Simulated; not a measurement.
**HfTe2: densities and their changes**

Space group P-3m1. The cell comes from a database of computed structures, not from a measurement.

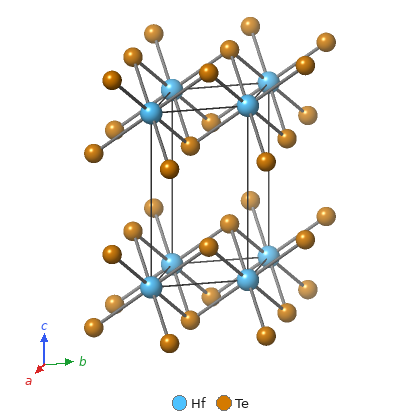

The conventional cell.

```
Hf Te
1.0
     3.99240    0.00000    0.00000
    -1.99620    3.45752    0.00000
     0.00000    0.00000    7.03236
Hf Te
1 2
Direct
  0.00000 0.00000 0.00000
  0.33333 0.66667 0.24730
  0.66667 0.33333 0.75270
```

Theory: DFT PBE, scalar-relativistic, plane waves, PAW.

Core electrons are frozen (PAW), so the maps are meaningful between the atoms, not at the nuclei.

### 1. Bonding charge

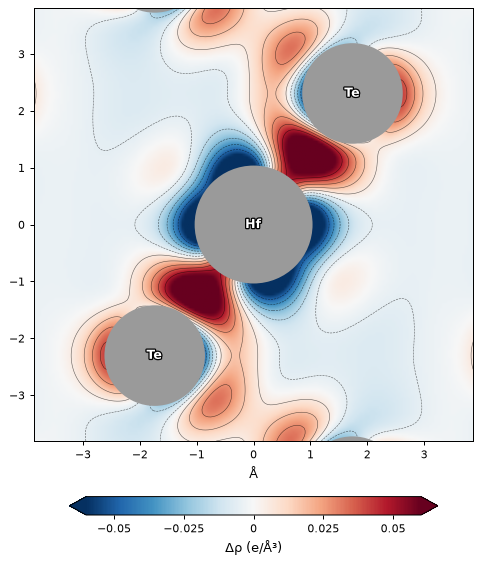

*Deformation density (self-consistent density less superposed neutral spherical atoms): a map on the (110) plane of the conventional cell, with grey discs over the atomic cores. Cores are masked to 1.0 Å (Hf) and 0.9 Å (Te).*

What does the deformation density say about the bonding?

Hf–Te (2.89 Å): Δρ is +0.08 e/Å³ at the midpoint, with a peak of 0.09 e/Å³ 1.3 Å from Te: bond charge of a polar bond.
Over the whole cell, outside the masked cores, the largest gain, 0.09 e/Å³, lies 1.3 Å from a tellurium nucleus and 1.6 Å from a hafnium one, and the largest loss lies at the edge of the masked core of Hf.
In all about 0.24 e an atom is rearranged against the free atoms.
Bader charges: Hf +1.69 and Te −0.85 e.

### 2. One group of states

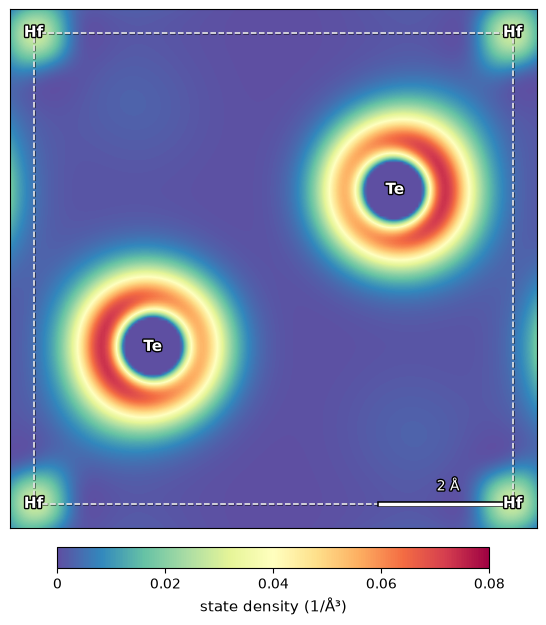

Density of the Kohn–Sham states from −12.1 to −10.4 eV about the Fermi level (a separate group of bands), scaled to one electron a cell: a map on the (110) plane of the conventional cell.

Describe these states.

Löwdin projections on the PAW files' atomic orbitals give Te 5s (80 %) and Hf 5d (10 %).
In space (atomic cells sized by Bader volumes) the density divides as Te about 95 % and Hf little.
The group holds 4 electrons when full, in the cell of the calculation (3 atoms).

### 3. Moving an atom

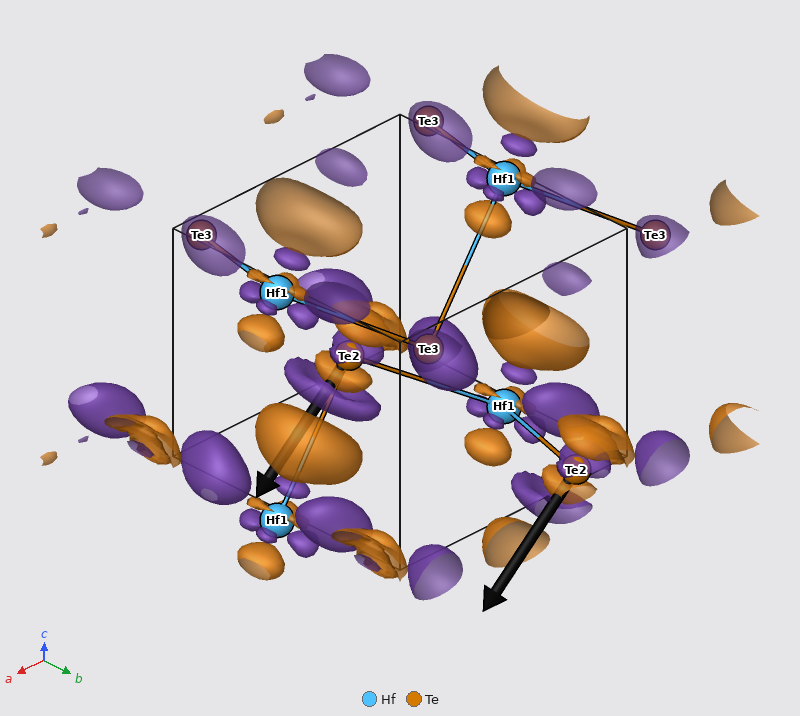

Te2 was moved by 0.10 Å roughly along [2 1 −1] in the axes of the cell drawn (arrow, not to scale). Change of the density less the rigid motion of the neutral atom's own density: orange surfaces at +0.006 and purple ones at −0.006 e/Å³, in the cell of the calculation (origin moved) seen along [111].

Describe the electronic response.

About 0.06 e is rearranged in the cell. Outside the cores the largest gain, 0.02 e/Å³, lies 1.3 Å from a hafnium nucleus and 1.5 Å from a tellurium one, and the largest loss lies at the edge of the masked core of Te.

What restoring force does the calculation give for this move?

The force on it changes by 0.50 eV/Å along the move, against it: a stiffness of about 5 eV/Å² for this sublattice shift.

### 4. Putting it together

Charge passes from Hf (Pauling electronegativity 1.30) to Te (2.10), the direction that the scale predicts; the Bader charges fall short of whole formal charges, as they usually do.

Run times: 36 s (base cell), 13 s (state densities) and 110 s (moved atom), on 1 thread of AMD EPYC 7R43 64-Core Processor (Zen 3), with other jobs on the host.
